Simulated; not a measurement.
Input of the run:

```yaml
crystal:
  lattice:
    - [3.9935904432, 0.0, 0.0]
    - [-1.9967952216, 3.4585507761, 0.0]
    - [0.0, 0.0, 6.58610919]
  atoms:
    - { symbol: As, position: [0.6666666667, 0.3333333333, 0.8740159] }
    - { symbol: As, position: [0.3333333333, 0.6666666667, 0.3740159] }
    - { symbol: Ga, position: [0.6666666667, 0.3333333333, 0.4999841] }
    - { symbol: Ga, position: [0.3333333333, 0.6666666667, 0.9999841] }
kpoints:
  mp_grid: { grid: [8, 8, 4] }
  band_path:
    path:
      - [0.0, 0.0, 0.0]
      - [0.5, 0.0, 0.0]
      - [0.3333333333, 0.3333333333, 0.0]
      - [0.0, 0.0, 0.0]
      - [0.0, 0.0, 0.5]
      - [0.5, 0.0, 0.5]
      - [0.3333333333, 0.3333333333, 0.5]
      - [0.0, 0.0, 0.5]
    npoints: 10
scf:
  occupations: { method: fermi_dirac, width: 0.05 }
hamiltonian:
  xc: r2scan
  pseudopotentials: { kind: all_electron, lapw: { basis_error: 0.002 } }
output:
  forces: true
  stress: true
  eigenvalues: true
```

System: wurtzite GaAs, space group P6_3mc, 4 atoms in the cell.

r2SCAN, all-electron LAPW, no spin polarisation, no spin-orbit coupling, 8×8×4 k mesh, Fermi-Dirac smearing of 0.05 eV.

Predict the main features of the band structure. The path is Γ–M–K–Γ–A–L–H–A.

The material is gapped. The gap along this path is 0.97 eV and direct: both edges lie at Γ. Two bands meet at the valence-band top at Γ: it is doubly degenerate (spin aside). The next level lies only 0.18 eV lower. The top valence band spans 2.9 eV and the lowest conduction band 2.4 eV. The direct gaps are 3.76 eV at L, 4.23 eV at H and 5.39 eV at K.

Spin-orbit coupling is left out, which matters for As. LDA, GGA and most meta-GGA functionals understate gaps. The usual form of GaAs is zincblende.

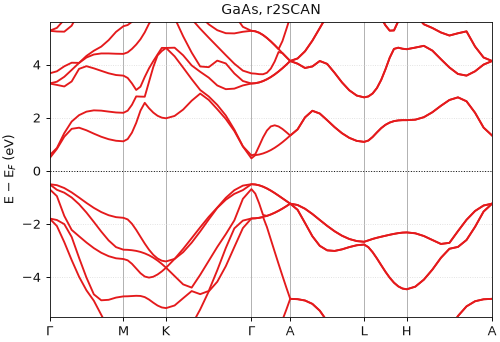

Band structure. Energies are counted from the Fermi level. The path runs straight from each named point to the next.

Run time: a run of the r2SCAN band structure behind this (4 atoms in its input) took 87 s on 2 threads of Intel Xeon at 2.5 GHz (Skylake/Cascade Lake), with a peak memory of 0.61 GiB. Launch command: `dft run input.yaml --threads 2 --pin off --max-ram 6144MiB --backend cpu --events-out ev --progress --plain --runs-dir out`. The host was shared, and the program was a development build.
